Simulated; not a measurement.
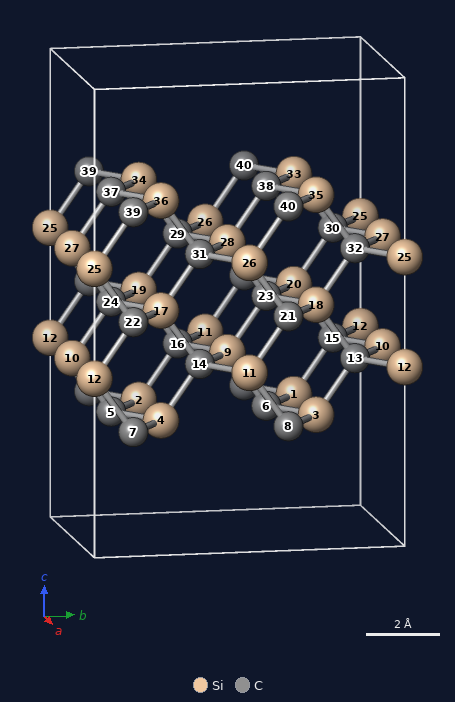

Fig. 1: The starting structure (ball-and-stick view of the cell of the calculation, with the vacuum cut short, seen slightly off an axis; atoms are numbered from 1 in the order of the input). Near neighbours in the crystal (not all of them lie inside the picture): Si has 3 C at 1.90 Å; C has 3 Si at 1.90 Å; Si has 4 C at 1.90 Å; C has 4 Si at 1.90 Å.

## Geometry relaxation of SiC (part 1 of 4)

System: SiC (slab, 40 atoms in the cell).
Method: DFT PBE, scalar-relativistic, plane waves, PAW, no spin polarisation.

The structure derives from an entry of the Crystallography Open Database. The input holds or restrains some coordinates. It belongs to a series of runs on one base structure; here: clean slab, lower planes held. Figures and captions count atoms from 1; the log counts them from 0 in places.

**Output**
```
Engine: dft, aarch64-unknown-linux-gnu
Pseudopotentials: kind: paw
Pseudopotential: Si, paw, valence charge 4, recommended cutoff 420 eV (normal), Si.paw
Pseudopotential: C, paw, valence charge 4, recommended cutoff 420 eV (normal), C.paw
Functional definition: PBE
  parameter kappa = 0.804
  parameter beta = 0.06672455060314922
  exchange = pbe_x(kappa = kappa, mu = beta*pi^2/3)
  correlation = pbe_c(beta = beta)
Crystal: 40 atoms, lattice volume = 1204.127 Å³
Basis set: ecut = 420 eV, 23579 PW (Γ), exchange–correlation on 90×120×300 points (8 copies of the dense FFT grid, shifted against one another)
Bands: 120, of which v1, the nominal top of the filled ones, is band 80 counted from 1 (79 counted from 0)
Symmetry: 8 space group operations
k-points: 4 of 6
Non-local potential: Si, projectors of the file, l = 0: 2, l = 1: 2, l = 2: 2
Non-local potential: C, projectors of the file, l = 0: 2, l = 1: 2, l = 2: 1
PAW form: soft (Blöchl's): semilocal exchange-correlation on the pseudo side does not see the compensation charge
PAW one-centre angular grid: Si, 110 points (default); XC on 64 Gauss nodes
PAW one-centre angular grid: C, 110 points (default); XC on 64 Gauss nodes
Initial density: superposition of atomic densities (neutral atoms: chi_scale 0, normalization atom), corrected by the library's trained network
Initial wavefunctions: pseudopotential atomic-orbital guess
Functional: x = pbe(κ = 0.804, μ = 0.2195149727645171), c = pbe(β = 0.06672455060314922)
SCF iter   1: F=—  HF=-17718.139052 eV  |F-HF|=—  |Δ(HF+E_count)|=         —  Δρ=5.66e-3  dr2=7.60e-1  ethr=1.77e-3  p=0.000 e·Å  D=7.68e-14 V/Å  ΔV_dip=-0.00 eV  dr2_dipole=5.80e-10  V_vac-E_F(+/−)=4.96/4.96 eV  ⟨swp⟩=10.0  Hψ=2976  notcnv=0  defer=63
efield: sawtooth ramp at fractional position 0.9800 (placed from the atoms, in the widest stretch of the axis that holds none; the zero of the levels goes with the place), width 0.0400; the density the first Hamiltonian is built on has a dipole p = 0.000 e·Å; the dipole correction subtracts the counter field D = 7.68e-14 V/Å, which shifts the + side's vacuum level by -0.00 eV against the − side's; the planar-averaged density in the ramp window peaks in size at 1.4e-5 e/Å³
preconditioner: auto → LDOS  [insulator: Δε(μ)=0.132 eV  Ē_g=10.343 eV  σ=0.050 eV  W_gap=0.70  n_scr=142 (ndim 8)  ℏωp=13.5 eV  f_vac=0.547  D(μ)=11.95/eV (n_scr^D=48)  ε∞_Penn≈2.7  β→1.0]
SCF iter   2: F=—  HF=-17718.070344 eV  |F-HF|=—  |Δ(HF+E_count)|=   6.87e-2  Δρ=3.37e-3  dr2=2.71e-1  ethr=4.75e-4  p=-0.000 e·Å  D=-2.66e-6 V/Å  ΔV_dip=0.00 eV  dr2_dipole=7.61e-9  V_vac-E_F(+/−)=4.88/4.88 eV  ⟨swp⟩=2.5  Hψ=818  notcnv=0  defer=126
SCF iter   3: F=—  HF=-17718.047980 eV  |F-HF|=—  |Δ(HF+E_count)|=   2.24e-2  Δρ=1.03e-3  dr2=2.33e-2  ethr=1.69e-4  p=-0.000 e·Å  D=-1.28e-6 V/Å  ΔV_dip=0.00 eV  dr2_dipole=1.49e-9  V_vac-E_F(+/−)=4.94/4.94 eV  ⟨swp⟩=2.5  Hψ=642  notcnv=0  defer=126
SCF iter   4: F=—  HF=-17718.047150 eV  |F-HF|=—  |Δ(HF+E_count)|=   8.30e-4  Δρ=2.47e-4  dr2=1.66e-3  ethr=1.45e-5  p=-0.000 e·Å  D=-7.04e-8 V/Å  ΔV_dip=0.00 eV  dr2_dipole=1.36e-9  V_vac-E_F(+/−)=4.94/4.94 eV  ⟨swp⟩=2.0  Hψ=546  notcnv=0  defer=126
SCF iter   5: F=—  HF=-17718.046900 eV  |F-HF|=—  |Δ(HF+E_count)|=   2.50e-4  Δρ=7.92e-5  dr2=1.14e-4  ethr=1.04e-6  p=0.000 e·Å  D=2.74e-7 V/Å  ΔV_dip=-0.00 eV  dr2_dipole=1.24e-9  V_vac-E_F(+/−)=4.95/4.95 eV  ⟨swp⟩=2.0  Hψ=665  notcnv=0  defer=126
SCF iter   6: F=—  HF=-17718.046923 eV  |F-HF|=—  |Δ(HF+E_count)|=   2.30e-5  Δρ=3.11e-5  dr2=2.48e-5  ethr=7.14e-8  p=0.000 e·Å  D=2.24e-7 V/Å  ΔV_dip=-0.00 eV  dr2_dipole=5.07e-10  V_vac-E_F(+/−)=4.96/4.96 eV  ⟨swp⟩=2.0  Hψ=654  notcnv=0  defer=126
SCF iter   7: F=-17718.046927 eV  HF=-17718.046924 eV  |F-HF|=3.17e-6  |Δ(HF+E_count)|=   8.06e-7  Δρ=1.01e-5  dr2=1.75e-6  ethr=1.41e-8  p=0.000 e·Å  D=1.83e-7 V/Å  ΔV_dip=-0.00 eV  dr2_dipole=2.10e-10  V_vac-E_F(+/−)=4.96/4.96 eV  ⟨swp⟩=38.2  Hψ=6619  notcnv=0
SCF 1 converged in 7 iterations: F = -17718.046927 eV  dr2 = 1.75e-6
  greatest PAW one-centre occupation: 0.651 electrons in one spin orbital (limit 2), on the C atom at site 39 (counted from 0), in its partial waves of l = 0
relax step   1: F+E_penalty+E_count = -17718.04692724 eV  Δ(F+E_penalty+E_count) = +0.000e0 eV  max|allowed force component| = 2.870e0 eV/Å  Δτ_max = 0.0000 Å  (7 SCF iters, dr2 threshold 2.25e-5 eV, accepted)
Initial density: handed on by an earlier stage of this run
Initial wavefunctions: those handed on with the density
iter 1 solved again at ethr=7.28e-4 eV; its pass at ethr=3.10e-3 eV (dr2=1.17e0 eV) is discarded
SCF iter   1: F=—  HF=-17720.211932 eV  |F-HF|=—  |Δ(HF+E_count)|=         —  Δρ=7.99e-3  dr2=1.16e0  ethr=7.28e-4  p=0.000 e·Å  D=1.84e-7 V/Å  ΔV_dip=-0.00 eV  dr2_dipole=1.50e-3  V_vac-E_F(+/−)=5.03/5.03 eV  ⟨swp⟩=1.0  Hψ=1755  notcnv=0  defer=126
efield: sawtooth ramp at fractional position 0.9800 (handed on by an earlier solve), width 0.0400; the density the first Hamiltonian is built on has a dipole p = 0.000 e·Å; the dipole correction subtracts the counter field D = 1.84e-7 V/Å, which shifts the + side's vacuum level by -0.00 eV against the − side's; the planar-averaged density in the ramp window peaks in size at 4.7e-8 e/Å³
preconditioner: auto → LDOS  [insulator: Δε(μ)=0.095 eV  Ē_g=10.457 eV  σ=0.050 eV  W_gap=0.82  n_scr=142 (ndim 8)  ℏωp=13.5 eV  f_vac=0.552  D(μ)=4.20/eV (n_scr^D=10)  ε∞_Penn≈2.7  β→1.0]
SCF iter   2: F=—  HF=-17720.302451 eV  |F-HF|=—  |Δ(HF+E_count)|=   9.05e-2  Δρ=8.46e-3  dr2=2.39e0  ethr=7.26e-4  p=0.080 e·Å  D=1.20e-2 V/Å  ΔV_dip=-0.27 eV  dr2_dipole=4.02e-1  V_vac-E_F(+/−)=4.73/5.00 eV  ⟨swp⟩=3.8  Hψ=836  notcnv=0  defer=126  recentre
SCF iter   3: F=—  HF=-17719.962695 eV  |F-HF|=—  |Δ(HF+E_count)|=   3.40e-1  Δρ=2.07e-3  dr2=7.69e-2  ethr=7.26e-4  p=0.008 e·Å  D=1.23e-3 V/Å  ΔV_dip=-0.03 eV  dr2_dipole=4.00e-3  V_vac-E_F(+/−)=4.99/5.01 eV  ⟨swp⟩=3.0  Hψ=869  notcnv=0  defer=126
SCF iter   4: F=—  HF=-17719.955714 eV  |F-HF|=—  |Δ(HF+E_count)|=   6.98e-3  Δρ=8.69e-4  dr2=6.80e-2  ethr=4.81e-5  p=-0.005 e·Å  D=-7.55e-4 V/Å  ΔV_dip=0.02 eV  dr2_dipole=2.64e-2  V_vac-E_F(+/−)=5.02/5.01 eV  ⟨swp⟩=2.0  Hψ=679  notcnv=0  defer=126
SCF iter   5: F=—  HF=-17719.953014 eV  |F-HF|=—  |Δ(HF+E_count)|=   2.70e-3  Δρ=5.92e-4  dr2=3.07e-2  ethr=4.25e-5  p=-0.010 e·Å  D=-1.56e-3 V/Å  ΔV_dip=0.03 eV  dr2_dipole=1.26e-2  V_vac-E_F(+/−)=5.04/5.00 eV  ⟨swp⟩=1.0  Hψ=386  notcnv=0  defer=126
SCF iter   6: F=—  HF=-17719.951578 eV  |F-HF|=—  |Δ(HF+E_count)|=   1.44e-3  Δρ=2.63e-4  dr2=3.34e-3  ethr=1.92e-5  p=-0.020 e·Å  D=-3.05e-3 V/Å  ΔV_dip=0.07 eV  dr2_dipole=1.13e-3  V_vac-E_F(+/−)=5.07/5.00 eV  ⟨swp⟩=1.0  Hψ=384  notcnv=0  defer=126
SCF iter   7: F=—  HF=-17719.951443 eV  |F-HF|=—  |Δ(HF+E_count)|=   1.35e-4  Δρ=1.15e-4  dr2=3.28e-4  ethr=2.09e-6  p=-0.023 e·Å  D=-3.45e-3 V/Å  ΔV_dip=0.08 eV  dr2_dipole=6.12e-5  V_vac-E_F(+/−)=5.07/5.00 eV  ⟨swp⟩=2.2  Hψ=618  notcnv=0  defer=126
SCF iter   8: F=—  HF=-17719.951449 eV  |F-HF|=—  |Δ(HF+E_count)|=   6.03e-6  Δρ=6.16e-5  dr2=2.02e-4  ethr=2.05e-7  p=-0.023 e·Å  D=-3.46e-3 V/Å  ΔV_dip=0.08 eV  dr2_dipole=7.01e-5  V_vac-E_F(+/−)=5.07/5.00 eV  ⟨swp⟩=2.0  Hψ=593  notcnv=0  defer=126
SCF iter   9: F=-17719.951419 eV  HF=-17719.951458 eV  |F-HF|=3.85e-5  |Δ(HF+E_count)|=   9.05e-6  Δρ=2.94e-5  dr2=3.88e-5  ethr=6.25e-8  p=-0.024 e·Å  D=-3.54e-3 V/Å  ΔV_dip=0.08 eV  dr2_dipole=1.07e-5  V_vac-E_F(+/−)=5.08/5.00 eV  ⟨swp⟩=30.5  Hψ=6219  notcnv=0
SCF 2 converged in 9 iterations: F = -17719.951419 eV  dr2 = 3.88e-5
  greatest PAW one-centre occupation: 0.655 electrons in one spin orbital (limit 2), on the C atom at site 39 (counted from 0), in its partial waves of l = 0
relax step   2: F+E_penalty+E_count = -17719.95141940 eV  Δ(F+E_penalty+E_count) = -1.904e0 eV  max|allowed force component| = 1.666e0 eV/Å  Δτ_max = 0.1979 Å  (9 SCF iters, dr2 threshold 1.00e-4 eV, accepted)
iter 1 solved again at ethr=6.38e-4 eV; its pass at ethr=3.10e-3 eV (dr2=1.02e0 eV) is discarded
SCF iter   1: F=—  HF=-17720.735353 eV  |F-HF|=—  |Δ(HF+E_count)|=         —  Δρ=6.90e-3  dr2=9.71e-1  ethr=6.38e-4  p=-0.024 e·Å  D=-3.54e-3 V/Å  ΔV_dip=0.08 eV  dr2_dipole=1.76e-1  V_vac-E_F(+/−)=5.15/5.07 eV  ⟨swp⟩=1.8  Hψ=1881  notcnv=0  defer=128
efield: sawtooth ramp at fractional position 0.9800 (handed on by an earlier solve), width 0.0400; the density the first Hamiltonian is built on has a dipole p = -0.024 e·Å; the dipole correction subtracts the counter field D = -3.54e-3 V/Å, which shifts the + side's vacuum level by +0.08 eV against the − side's; the planar-averaged density in the ramp window peaks in size at 1.6e-7 e/Å³
preconditioner: auto → LDOS  [insulator: Δε(μ)=0.084 eV  Ē_g=10.580 eV  σ=0.050 eV  W_gap=0.60  n_scr=142 (ndim 8)  ℏωp=13.5 eV  f_vac=0.559  D(μ)=12.29/eV (n_scr^D=52)  ε∞_Penn≈2.6  β→1.0]
SCF iter   2: F=—  HF=-17720.656203 eV  |F-HF|=—  |Δ(HF+E_count)|=   7.92e-2  Δρ=4.11e-3  dr2=2.89e-1  ethr=6.07e-4  p=-0.062 e·Å  D=-9.36e-3 V/Å  ΔV_dip=0.21 eV  dr2_dipole=8.24e-5  V_vac-E_F(+/−)=5.18/4.97 eV  ⟨swp⟩=3.0  Hψ=710  notcnv=0  defer=128
SCF iter   3: F=—  HF=-17720.593631 eV  |F-HF|=—  |Δ(HF+E_count)|=   6.26e-2  Δρ=1.19e-3  dr2=8.25e-2  ethr=1.81e-4  p=-0.069 e·Å  D=-1.04e-2 V/Å  ΔV_dip=0.23 eV  dr2_dipole=3.27e-2  V_vac-E_F(+/−)=5.25/5.02 eV  ⟨swp⟩=2.0  Hψ=844  notcnv=0  defer=132
SCF iter   4: F=—  HF=-17720.589302 eV  |F-HF|=—  |Δ(HF+E_count)|=   4.33e-3  Δρ=6.50e-4  dr2=2.89e-2  ethr=5.15e-5  p=-0.087 e·Å  D=-1.30e-2 V/Å  ΔV_dip=0.29 eV  dr2_dipole=1.12e-2  V_vac-E_F(+/−)=5.30/5.01 eV  ⟨swp⟩=2.5  Hψ=664  notcnv=0  defer=132
SCF iter   5: F=—  HF=-17720.587396 eV  |F-HF|=—  |Δ(HF+E_count)|=   1.91e-3  Δρ=3.32e-4  dr2=4.19e-3  ethr=1.80e-5  p=-0.099 e·Å  D=-1.48e-2 V/Å  ΔV_dip=0.33 eV  dr2_dipole=1.24e-3  V_vac-E_F(+/−)=5.33/5.00 eV  ⟨swp⟩=2.2  Hψ=495  notcnv=0  defer=132
SCF iter   6: F=—  HF=-17720.587208 eV  |F-HF|=—  |Δ(HF+E_count)|=   1.88e-4  Δρ=1.42e-4  dr2=3.98e-4  ethr=2.62e-6  p=-0.103 e·Å  D=-1.55e-2 V/Å  ΔV_dip=0.34 eV  dr2_dipole=4.64e-5  V_vac-E_F(+/−)=5.34/5.00 eV  ⟨swp⟩=2.0  Hψ=559  notcnv=0  defer=132
SCF iter   7: F=—  HF=-17720.587318 eV  |F-HF|=—  |Δ(HF+E_count)|=   1.10e-4  Δρ=6.76e-5  dr2=1.17e-4  ethr=2.48e-7  p=-0.103 e·Å  D=-1.56e-2 V/Å  ΔV_dip=0.35 eV  dr2_dipole=1.98e-5  V_vac-E_F(+/−)=5.34/5.00 eV  ⟨swp⟩=2.2  Hψ=653  notcnv=0  defer=132
SCF iter   8: F=-17720.587339 eV  HF=-17720.587342 eV  |F-HF|=2.85e-6  |Δ(HF+E_count)|=   2.43e-5  Δρ=2.54e-5  dr2=1.44e-5  ethr=6.25e-8  p=-0.104 e·Å  D=-1.56e-2 V/Å  ΔV_dip=0.35 eV  dr2_dipole=2.98e-7  V_vac-E_F(+/−)=5.34/5.00 eV  ⟨swp⟩=29.8  Hψ=6507  notcnv=0
SCF 3 converged in 8 iterations: F = -17720.587339 eV  dr2 = 1.44e-5
  greatest PAW one-centre occupation: 0.660 electrons in one spin orbital (limit 2), on the C atom at site 39 (counted from 0), in its partial waves of l = 0
relax step   3: F+E_penalty+E_count = -17720.58733907 eV  Δ(F+E_penalty+E_count) = -6.359e-1 eV  max|allowed force component| = 4.643e-1 eV/Å  Δτ_max = 0.1914 Å  (8 SCF iters, dr2 threshold 1.00e-4 eV, accepted)
SCF iter   1: F=—  HF=-17720.687887 eV  |F-HF|=—  |Δ(HF+E_count)|=         —  Δρ=2.67e-3  dr2=3.15e-1  ethr=8.93e-4  p=-0.104 e·Å  D=-1.56e-2 V/Å  ΔV_dip=0.35 eV  dr2_dipole=1.29e-1  V_vac-E_F(+/−)=5.29/4.94 eV  ⟨swp⟩=3.0  Hψ=1008  notcnv=0  defer=130
efield: sawtooth ramp at fractional position 0.9800 (handed on by an earlier solve), width 0.0400; the density the first Hamiltonian is built on has a dipole p = -0.104 e·Å; the dipole correction subtracts the counter field D = -1.56e-2 V/Å, which shifts the + side's vacuum level by +0.35 eV against the − side's; the planar-averaged density in the ramp window peaks in size at 1.3e-7 e/Å³
preconditioner: auto → LDOS  [metal: Δε(μ)=0.041 eV  Ē_g=10.541 eV  σ=0.050 eV  W_gap=0.42  n_scr=142 (ndim 8)  ℏωp=13.5 eV  f_vac=0.556  D(μ)=9.70/eV (n_scr^D=32)  β→1.0]
SCF iter   2: F=—  HF=-17720.672997 eV  |F-HF|=—  |Δ(HF+E_count)|=   1.49e-2  Δρ=1.95e-3  dr2=8.76e-2  ethr=1.97e-4  p=-0.027 e·Å  D=-4.01e-3 V/Å  ΔV_dip=0.09 eV  dr2_dipole=1.20e-4  V_vac-E_F(+/−)=5.09/5.00 eV  ⟨swp⟩=2.2  Hψ=816  notcnv=0  defer=130
SCF iter   3: F=—  HF=-17720.653689 eV  |F-HF|=—  |Δ(HF+E_count)|=   1.93e-2  Δρ=6.29e-4  dr2=3.10e-2  ethr=5.47e-5  p=-0.051 e·Å  D=-7.74e-3 V/Å  ΔV_dip=0.17 eV  dr2_dipole=1.50e-2  V_vac-E_F(+/−)=5.15/4.98 eV  ⟨swp⟩=2.0  Hψ=666  notcnv=0  defer=130
SCF iter   4: F=—  HF=-17720.652624 eV  |F-HF|=—  |Δ(HF+E_count)|=   1.06e-3  Δρ=4.00e-4  dr2=1.02e-2  ethr=1.94e-5  p=-0.039 e·Å  D=-5.81e-3 V/Å  ΔV_dip=0.13 eV  dr2_dipole=4.30e-3  V_vac-E_F(+/−)=5.12/4.99 eV  ⟨swp⟩=1.2  Hψ=402  notcnv=0  defer=130
SCF iter   5: F=—  HF=-17720.651628 eV  |F-HF|=—  |Δ(HF+E_count)|=   9.96e-4  Δρ=1.85e-4  dr2=5.95e-4  ethr=6.38e-6  p=-0.029 e·Å  D=-4.41e-3 V/Å  ΔV_dip=0.10 eV  dr2_dipole=1.64e-5  V_vac-E_F(+/−)=5.10/5.00 eV  ⟨swp⟩=2.2  Hψ=600  notcnv=0  defer=130
SCF iter   6: F=—  HF=-17720.651658 eV  |F-HF|=—  |Δ(HF+E_count)|=   2.93e-5  Δρ=8.13e-5  dr2=1.26e-4  ethr=3.72e-7  p=-0.029 e·Å  D=-4.39e-3 V/Å  ΔV_dip=0.10 eV  dr2_dipole=1.11e-5  V_vac-E_F(+/−)=5.10/5.00 eV  ⟨swp⟩=2.8  Hψ=793  notcnv=0  defer=130
SCF iter   7: F=—  HF=-17720.651690 eV  |F-HF|=—  |Δ(HF+E_count)|=   3.25e-5  Δρ=2.65e-5  dr2=2.10e-5  ethr=7.87e-8  p=-0.029 e·Å  D=-4.36e-3 V/Å  ΔV_dip=0.10 eV  dr2_dipole=5.66e-6  V_vac-E_F(+/−)=5.10/5.00 eV  ⟨swp⟩=2.8  Hψ=609  notcnv=0  defer=130
SCF iter   8: F=-17720.651696 eV  HF=-17720.651695 eV  |F-HF|=5.68e-7  |Δ(HF+E_count)|=   4.94e-6  Δρ=1.17e-5  dr2=2.87e-6  ethr=1.05e-8  p=-0.029 e·Å  D=-4.30e-3 V/Å  ΔV_dip=0.10 eV  dr2_dipole=5.19e-8  V_vac-E_F(+/−)=5.10/5.00 eV  ⟨swp⟩=29.2  Hψ=5709  notcnv=0
SCF 4 converged in 8 iterations: F = -17720.651696 eV  dr2 = 2.87e-6
  greatest PAW one-centre occupation: 0.656 electrons in one spin orbital (limit 2), on the C atom at site 39 (counted from 0), in its partial waves of l = 0
relax step   4: F+E_penalty+E_count = -17720.65169575 eV  Δ(F+E_penalty+E_count) = -6.436e-2 eV  max|allowed force component| = 4.607e-1 eV/Å  Δτ_max = 0.0571 Å  (8 SCF iters, dr2 threshold 1.68e-5 eV, accepted)
SCF iter   1: F=—  HF=-17720.686135 eV  |F-HF|=—  |Δ(HF+E_count)|=         —  Δρ=9.88e-4  dr2=4.22e-2  ethr=2.22e-4  p=-0.029 e·Å  D=-4.30e-3 V/Å  ΔV_dip=0.10 eV  dr2_dipole=1.48e-2  V_vac-E_F(+/−)=5.12/5.02 eV  ⟨swp⟩=3.0  Hψ=897  notcnv=0  defer=132
efield: sawtooth ramp at fractional position 0.9800 (handed on by an earlier solve), width 0.0400; the density the first Hamiltonian is built on has a dipole p = -0.029 e·Å; the dipole correction subtracts the counter field D = -4.30e-3 V/Å, which shifts the + side's vacuum level by +0.10 eV against the − side's; the planar-averaged density in the ramp window peaks in size at 8.3e-8 e/Å³
preconditioner: auto → LDOS  [metal: Δε(μ)=0.018 eV  Ē_g=10.536 eV  σ=0.050 eV  W_gap=0.21  n_scr=142 (ndim 8)  ℏωp=13.5 eV  f_vac=0.556  D(μ)=14.95/eV (n_scr^D=68)  β→1.0]
SCF iter   2: F=—  HF=-17720.682643 eV  |F-HF|=—  |Δ(HF+E_count)|=   3.49e-3  Δρ=4.92e-4  dr2=6.33e-3  ethr=2.64e-5  p=-0.037 e·Å  D=-5.55e-3 V/Å  ΔV_dip=0.12 eV  dr2_dipole=1.61e-3  V_vac-E_F(+/−)=5.13/5.01 eV  ⟨swp⟩=2.2  Hψ=824  notcnv=0  defer=132
SCF iter   3: F=—  HF=-17720.682178 eV  |F-HF|=—  |Δ(HF+E_count)|=   4.65e-4  Δρ=2.62e-4  dr2=3.06e-3  ethr=3.96e-6  p=-0.040 e·Å  D=-6.02e-3 V/Å  ΔV_dip=0.13 eV  dr2_dipole=9.64e-4  V_vac-E_F(+/−)=5.14/5.01 eV  ⟨swp⟩=2.0  Hψ=647  notcnv=0  defer=132
SCF iter   4: F=—  HF=-17720.681832 eV  |F-HF|=—  |Δ(HF+E_count)|=   3.45e-4  Δρ=1.12e-4  dr2=5.03e-4  ethr=1.91e-6  p=-0.043 e·Å  D=-6.43e-3 V/Å  ΔV_dip=0.14 eV  dr2_dipole=1.63e-4  V_vac-E_F(+/−)=5.15/5.00 eV  ⟨swp⟩=2.0  Hψ=570  notcnv=0  defer=132
SCF iter   5: F=—  HF=-17720.681813 eV  |F-HF|=—  |Δ(HF+E_count)|=   1.90e-5  Δρ=5.65e-5  dr2=6.18e-5  ethr=3.14e-7  p=-0.044 e·Å  D=-6.63e-3 V/Å  ΔV_dip=0.15 eV  dr2_dipole=7.71e-6  V_vac-E_F(+/−)=5.15/5.00 eV  ⟨swp⟩=2.2  Hψ=710  notcnv=0  defer=132
SCF iter   6: F=-17720.681829 eV  HF=-17720.681824 eV  |F-HF|=4.38e-6  |Δ(HF+E_count)|=   1.07e-5  Δρ=2.36e-5  dr2=9.87e-6  ethr=1.03e-8  p=-0.044 e·Å  D=-6.68e-3 V/Å  ΔV_dip=0.15 eV  dr2_dipole=1.13e-6  V_vac-E_F(+/−)=5.15/5.00 eV  ⟨swp⟩=26.2  Hψ=6180  notcnv=0
SCF 5 converged in 6 iterations: F = -17720.681829 eV  dr2 = 9.87e-6
  greatest PAW one-centre occupation: 0.657 electrons in one spin orbital (limit 2), on the C atom at site 39 (counted from 0), in its partial waves of l = 0
relax step   5: F+E_penalty+E_count = -17720.68182858 eV  Δ(F+E_penalty+E_count) = -3.013e-2 eV  max|allowed force component| = 1.600e-2 eV/Å  Δτ_max = 0.0180 Å  (6 SCF iters, dr2 threshold 1.65e-5 eV, accepted)
iter 1 solved again at ethr=6.17e-9 eV; its pass at ethr=3.10e-3 eV (dr2=9.87e-6 eV) is discarded
```

Time and hardware: a run of the PBE relaxation behind this (40 atoms in its input) took 2.8 min of wall time on 4 threads of Arm Neoverse V1, with a peak memory of 2.2 GiB. Command: `dft run input.yaml --threads 4 --pin off --max-ram 10240MiB --backend cpu --events-out ev --progress --plain --runs-dir out`. The host was shared, so the time is rough. The program was a development build.
